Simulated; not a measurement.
System: substitution (removed Al, added Ga) in AlP.

The given structure:
```xyz
4
Lattice="3.8876 0.0000 0.0000 -1.9438 3.3668 0.0000 0.0000 0.0000 6.3808" Properties=species:S:1:pos:R:3 pbc="T T T"
Al    0.0000    2.2445    0.0000
Al    1.9438    1.1223    3.1904
P     0.0000    2.2445    2.3928
P     1.9438    1.1223    5.5832
```

Method: charge states of a point defect in a periodic supercell, each relaxed, energies over the elements' standard states with the Fermi level at the host's valence band top, point-charge and potential alignment terms added, no band filling term, levels over that top; plane waves with PAW datasets; energies extrapolated to zero smearing. Level: PBE, allowed.

- host atoms in supercell: 48
- wave cutoff: 420 eV
- k mesh: 2×2×2
- occupations: Gaussian
- smearing width: 0.01 eV
- k shift: (0.5, 0.5, 0.5) (mesh steps)
- start displacement: 0 Å
- defect kind: substitution
- removed element: Al
- added element: Ga
- defect place: (0.3333, 0.6667, 0) (fraction of the host cell vector)
- host gap: 1.962 eV
- static dielectric xx yy zz: (10.22, 10.22, 10.99)

What does the calculation give for the formation energy of each charge state against the Fermi level?

Of the charges run, 0 is the lowest at every Fermi level in the gap, so no transition level between them lies inside it. Of the charges run, the lowest is 0 at the valence band top, 0 at mid-gap and 0 at the conduction band bottom, 1.96 eV higher. With the Fermi level at mid-gap the formation energy is 0.4 eV against the elements' standard states.

| charge | formation energy with the Fermi level at the valence band top (eV) |
| --- | --- |
| +1 | 0.67 |
| 0 | 0.43 |
| −1 | 2.67 |

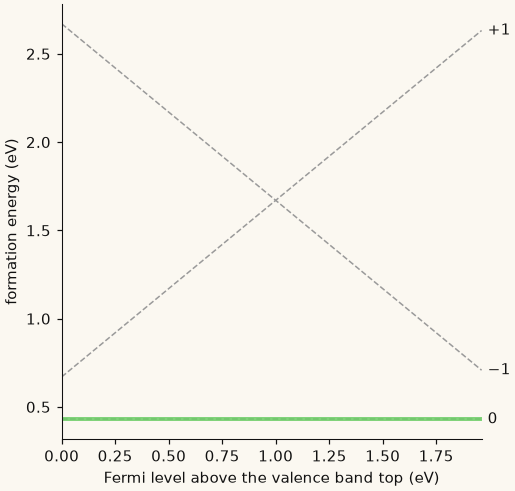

The thick line follows the lowest charge state; the axis spans the host's computed gap.

Caveats: a crossing between the sampled k points may be missed; bands overlap; charged cell in a neutralising background; coarse k mesh; fractional moment from partly filled bands; narrow smearing for a metal; small supercell; starting moments lost; symmetry that the supercell leaves at the site kept.

Wall-clock times with 48 atoms in the input: PBE single point, 4.6 s on 4 threads of Intel Xeon 6975P-C (Granite Rapids); PBE relaxation (3 runs), 35 s to 2.2 min each on 4 threads of Arm Neoverse V1. Launch command: `dft run input.yaml --threads 4 --pin off --max-ram 6144MiB --backend cpu --events-out ev --progress --plain --runs-dir out`. This isn't a like-for-like benchmark. The machines were shared with other jobs. The program was a development build.
